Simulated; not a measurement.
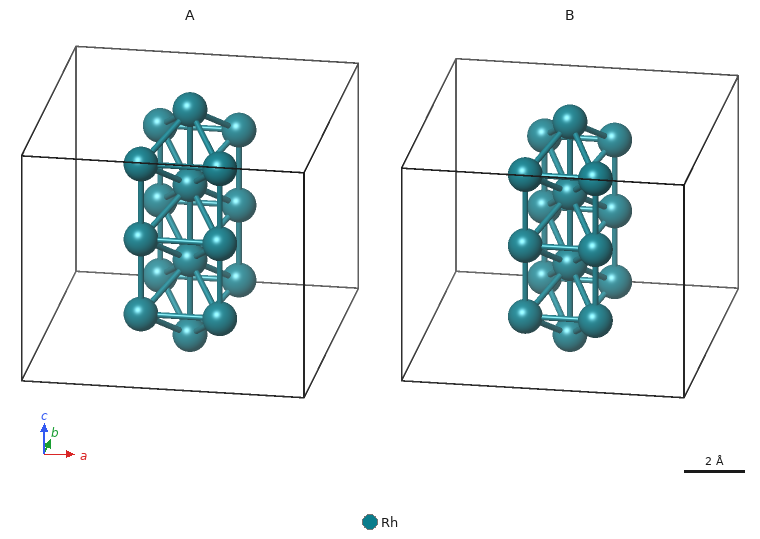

Two geometries of a wire of composition Rh, drawn at one scale. One is the start of a relaxation, the other its converged end. A ball-and-stick model of the 3 repeat of the cell, with the vacuum cut short, seen from a free direction.

Method: DFT PBE, scalar-relativistic, plane waves, PAW. Set-up: plane-wave cutoff 420 eV; k-point mesh 1 × 1 × 20; occupations gaussian; smearing width 0.05 eV; no spin polarisation; cell relaxed at fixed a, b, alpha, beta, gamma; force threshold 0.02 eV/Å; at most 45 steps.

> Which of the two is the end point?

Structure B is the relaxed one. Case: wire along [1 1 0], 5 atoms a period. The largest moves, 0.15 Å, are those of Rh atoms. Along the periodic axis the drawn cell goes c 8.125 → 7.680 Å (−5.5 %). Near-neighbour distances that change, for instance: Rh–Rh 2.708 → 2.411 Å, Rh–Rh 2.708 → 2.560 Å, Rh–Rh 2.708 → 2.604 Å. Bond angles that change, for instance: Rh–Rh–Rh 60.0° → 62.4°. After 5 accepted moves (6 points after the start) the energy has fallen by 1.125 eV per cell of the calculation. The largest force component goes from 2 to 0.0025 eV/Å. The SCF was repeated once at an unchanged geometry on a basis and grid sized afresh for the cell, which shifted the energy by 3.5 meV per cell of the calculation at most.

Limits of the set-up: the k-point mesh may be coarse for a cell with partly filled bands.

Run time: the PBE cell relaxation behind this (5 atoms in its input) took 33 s of wall time on 4 threads of AMD EPYC 7R43 (Zen 3), with a peak memory of 0.91 GiB. The command was `dft run input.yaml --threads 4 --pin off --max-ram 11264MiB --backend cpu --events-out ev --progress --plain --runs-dir out`. The host was shared with other jobs. The program was a development build.
